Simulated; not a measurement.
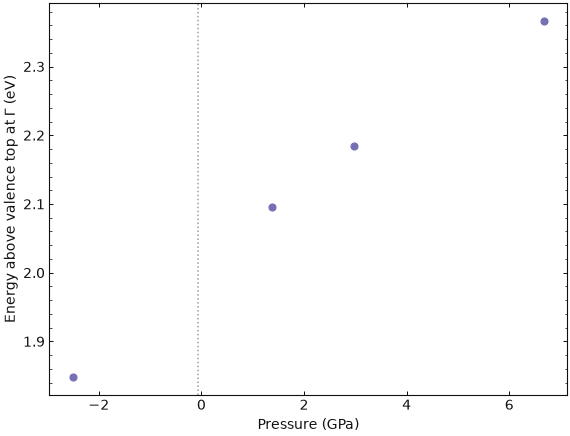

Lowest conduction level at Γ, counted from the valence-band top at Γ. One run is left out (dotted line).

System: zincblende ZnS, space group F-43m (No. 216), 2 atoms in the primitive cell. The cell is scaled uniformly. Level of theory: PBE, built-in PAW set, no spin polarisation, no spin-orbit coupling, 9×9×9 k mesh, 420 eV cutoff.

```
pressure  Γ (eV)  volume (Å³/atom)
−2.5 GPa    1.85             20.97
 1.4 GPa    2.10             19.78
 3.0 GPa    2.18             19.39
 6.7 GPa    2.37             18.61
```

What does the missing run, at −0.1 GPa, give?

Answer. A fit through the other points gives 2.01 eV at Γ (a parabola). The run itself gives 2.01 eV, within 0.01 eV of the estimate.

What is the pressure coefficient?

Answer. A straight line through the points has a slope of +56 at Γ (meV per GPa).

LDA, GGA and most meta-GGA functionals understate gaps.

Run times: 5 timed runs behind this (inputs of 2 atoms) took 3 to 21 s of wall time each (median 3.1 s), on one thread (processor not recorded). The program was a development build.
